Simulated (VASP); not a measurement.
Input of the run:

POSCAR:
```
AlGaN2
1.0
    3.1682734779      0.0000000000      0.0000000000
    0.0000000000      3.1682734779      0.0000000000
    0.0000000000      0.0000000000      4.4631407532
Al Ga N
1 1 2
Direct
    0.5000000000      0.5000000000      0.5000000000
    0.0000000000      0.0000000000      0.0000000000
    0.5000000000      0.0000000000      0.7382749166
    0.0000000000      0.5000000000      0.2617250834
```

INCAR.step1:
```
SYSTEM = AlGaN2
ALGO     = Normal         ! electronic algorithm
EDIFF    = 1E-6           ! SCF threshold, eV
ENCUT    = 520            ! plane-wave cutoff, eV
GGA      = PE             ! functional
ISIF     = 2              ! what is computed and relaxed
ISMEAR   = 0              ! smearing method
LASPH    = .TRUE.         ! aspherical terms in the spheres
LCHARG   = .TRUE.         ! write CHGCAR
LREAL    = .FALSE.        ! projectors in reciprocal space
LWAVE    = .FALSE.        ! write WAVECAR
NBANDS   = 21             ! bands
NELM     = 60             ! most SCF steps
PREC     = Accurate       ! precision mode
SIGMA    = 0.02           ! smearing width, eV
```

KPOINTS.step1:
```
k-points
0
G
  8 8 6
  0 0 0
```

INCAR.step2:
```
SYSTEM = AlGaN2
ALGO     = Normal         ! electronic algorithm
EDIFF    = 1E-6           ! SCF threshold, eV
ENCUT    = 520            ! plane-wave cutoff, eV
GGA      = PE             ! functional
ICHARG   = 11             ! starting density
ISIF     = 2              ! what is computed and relaxed
ISMEAR   = -5             ! smearing method
LASPH    = .TRUE.         ! aspherical terms in the spheres
LCHARG   = .FALSE.        ! write CHGCAR
LORBIT   = 11             ! projections on sites
LREAL    = .FALSE.        ! projectors in reciprocal space
LWAVE    = .FALSE.        ! write WAVECAR
NEDOS    = 1001           ! points of the DOS
NELM     = 60             ! most SCF steps
PREC     = Accurate       ! precision mode
SIGMA    = 0.02           ! smearing width, eV
```

KPOINTS.step2:
```
k-points
0
G
  12 12 9
  0 0 0
```

System: AlGaN$_{2}$, space group P-4m2 (No. 115), 4 atoms in the cell.

Level of theory: PBE, VASP PAW PBE potentials, release 64 (Al, Ga_d, N), no spin polarisation, no spin-orbit coupling, 8×8×6 k mesh in the self-consistent step, 520 eV cutoff, Gaussian smearing of 0.02 eV; code VASP 6.6.1.

What will the density of states look like?

There is a gap; over the k points computed it is 2.65 eV. By projected weight, the top eV of the valence band is N (80 %) and Ga (17 %); the bottom eV of the conduction band is N (61 %) and Ga (32 %).

The density of states was taken on a 12×12×9 mesh with the tetrahedron method. LDA, GGA and most meta-GGA functionals understate gaps. The cell comes from a database of computed structures, and whether it is the stable form of this composition wasn't checked. The cell was derived from a database entry in an earlier step, so it needn't be the measured one.

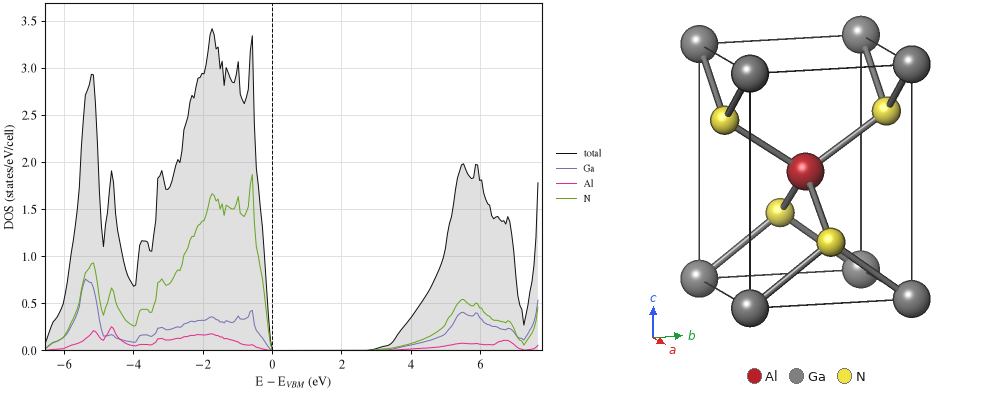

Density of states, beside the structure. Energies are counted from the top of the valence band. The partial curves are projected inside the PAW spheres; the rest of the total lies in parts that aren't drawn and between the spheres.

Run time: the VASP run behind this (4 atoms in its input) needed 58 s (wall time) on one MPI rank of AMD EPYC 9R45 (Zen 5). Launch command: `mpirun -np 1 vasp_std > vasp.out`. The host was shared with other jobs, which can slow a run.
